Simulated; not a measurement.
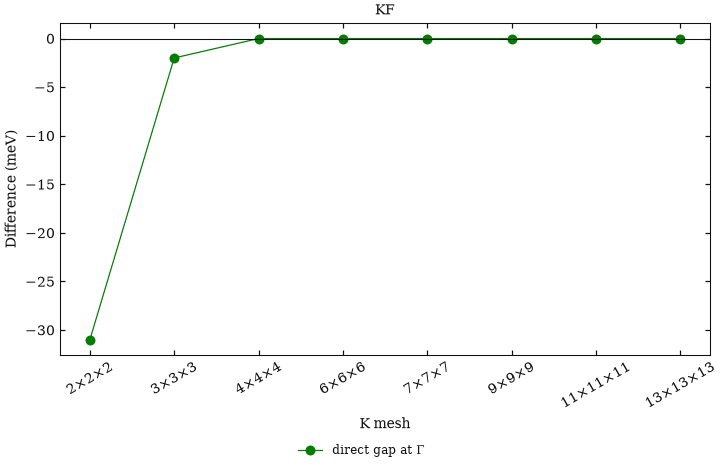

Gaps of rocksalt KF, space group Fm-3m (No. 225), 2 atoms in the primitive cell (cubic a = 5.344 Å) as the k mesh is raised, all else fixed. The plot shows differences from the last run. Method: LDA, all-electron LAPW, no spin polarisation, no spin-orbit coupling, Fermi-Dirac smearing of 0.05 eV.

Q: Which k mesh is enough for 10 meV?

A: The direct gap at Γ starts −31 meV from the last run and stays within 10 meV of it from 3×3×3 on.

| k mesh | direct gap at Γ (eV) |
| --- | --- |
| 2×2×2 | 5.770 |
| 3×3×3 | 5.799 |
| 4×4×4 | 5.801 |
| 6×6×6 | 5.801 |
| 7×7×7 | 5.801 |
| 9×9×9 | 5.801 |
| 11×11×11 | 5.801 |
| 13×13×13 | 5.801 |

LDA, GGA and most meta-GGA functionals understate gaps.

Timing: 8 timed runs behind this took 1.1 to 9.8 s of wall time each (median 2.7 s), on one thread of Arm Neoverse V1. The hosts were shared, so the times are rough. The program was a development build.
